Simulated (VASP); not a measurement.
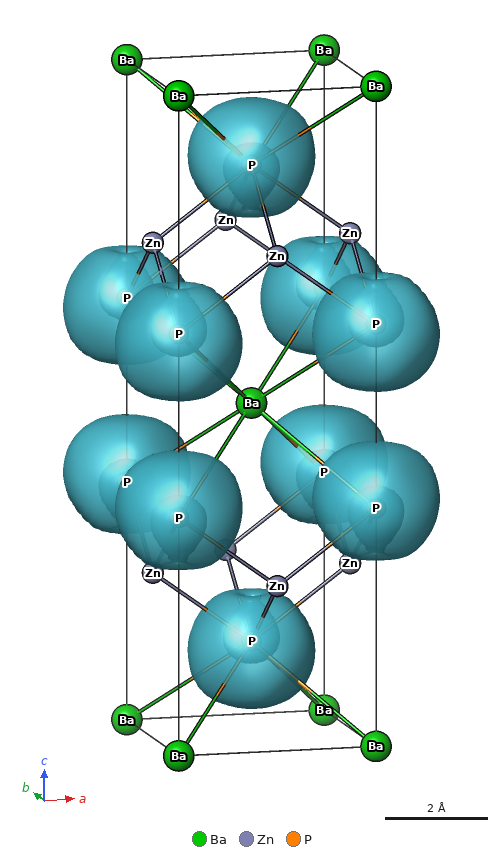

Figure 1: BaZn$_{2}$P$_{2}$. Isosurface of the ELF at 0.7 (cyan), seen slightly off an axis. Only the valence region is drawn (cores and ρ < 0.01 e/Å³ removed). Sticks mark near contacts.

Space group I4/mmm.

All numbers below come from Kohn-Sham DFT of a periodic cell, PBE, VASP PAW PBE potentials, minimal (VASP).

In a PAW calculation such maps are meaningful between the atoms, not at the nuclei.

```
CELL_PARAMETERS angstrom
4.01900 0.00000 0.00000
0.00000 4.01900 0.00000
0.00000 0.00000 13.22800
ATOMIC_POSITIONS crystal
Ba 0.00000 0.00000 0.00000
Ba 0.50000 0.50000 0.50000
Zn 0.50000 0.00000 0.25000
Zn 0.00000 0.50000 0.75000
Zn 0.00000 0.50000 0.25000
Zn 0.50000 0.00000 0.75000
P 0.00000 0.00000 0.63930
P 0.50000 0.50000 0.13930
P 0.00000 0.00000 0.36070
P 0.50000 0.50000 0.86070
```

Question: Identify the bonds, lone pairs and shells in this picture.

Answer: At this value the surface marks out four regions wrapped around P (the valence shell of each), counted in one cell of 10 atoms. Regions shared between cells count once. Profiles from the grid: Zn–P (2.49 Å): the ELF peaks at about 0.80 in the valence shell of P, 0.9 Å from its nucleus, and is about 0.55 at the midpoint. Ba–P (3.39 Å): the ELF peaks at about 0.85 in the valence shell of P, 0.9 Å from its nucleus, and drops to about 0.10 between the two atoms (no localised pair shows between them).

Run time: the PBE single point behind this (5 atoms in its input) took 5.5 min on one MPI rank of Intel Xeon 6975P-C (Granite Rapids). Launch command: `mpirun -np 1 vasp_std > vasp.out`. The host was shared with other jobs.
